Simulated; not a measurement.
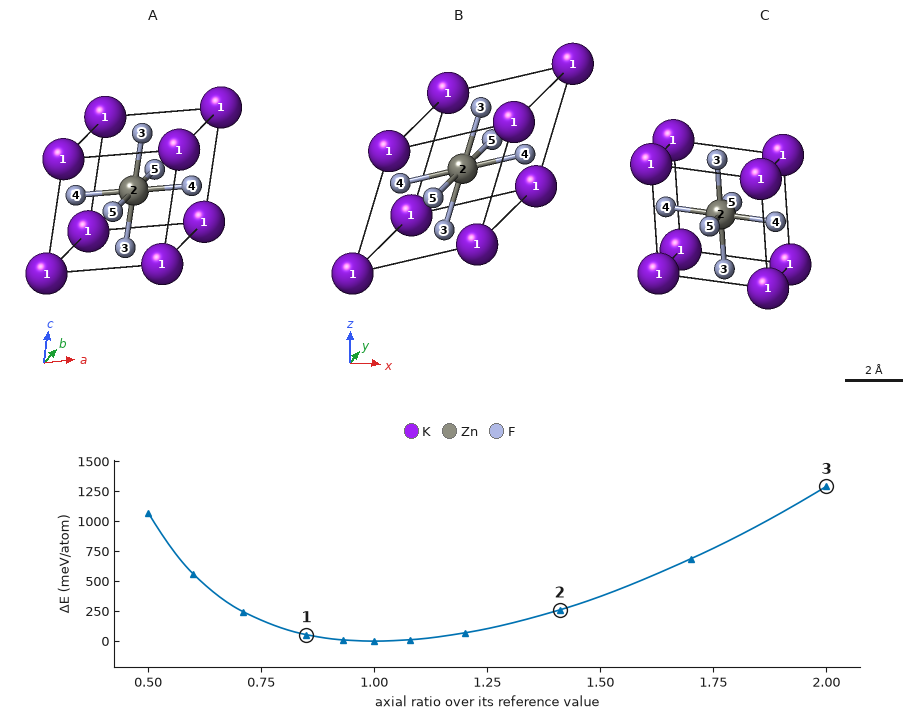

Crystalline KZnF3 (Pm-3m): the ratio of the cell's length along [111] to its lengths across, counted as 1 for the reference, is changed at fixed volume (a trigonal path), with the atoms kept at their fractional coordinates. x, y and z are the Cartesian axes of the input. The frames are shuffled; the numbered points of the plot belong to them. The picture is a ball-and-stick view of the cell of the calculation, seen slightly off an axis.

Theory: DFT r2SCAN, scalar-relativistic, plane waves, PAW. Settings: plane-wave cutoff 500 eV; k-point mesh 6 × 6 × 6; occupations gaussian; smearing width 0.05 eV; no spin polarisation. Energies (free energies at the smearing named) are counted from the cell as listed in its source, which wasn't relaxed.

**Match the frames to the points.**

Point 1 is frame C (the relative ratio 0.85, 54 meV/atom); 2 is frame A (the relative ratio 1.41, 260 meV/atom); 3 is frame B (the relative ratio 2.00, 1292 meV/atom). The lowest computed point lies at the relative ratio 1.00 (0 meV/atom). The end points stand at 1073 meV/atom (0.50) and 1292 meV/atom (2.00). The distortion takes the space group from Pm-3m to R-3m. At the relative ratio 2.00 the cell of the drawing goes a 4.050 → 4.546 Å, b 4.050 → 4.546 Å, c 4.050 → 4.546 Å, α 90.0° → 60.0°, β 90.0° → 60.0°, γ 90.0° → 60.0°. The band gap on the mesh, 4.63 eV in the reference, closes at 2.00.

Run times: 11 of the runs behind this (r2SCAN single point; inputs of 5 atoms) needed 8.8 to 13 s of wall time each (median 11 s), on one thread of Arm Neoverse V1. Launch command: `dft run input.yaml --threads 1 --pin off --max-ram 2560MiB --backend cpu --events-out ev --progress --plain --runs-dir out`. The hosts were shared with other jobs. The program was a development build.
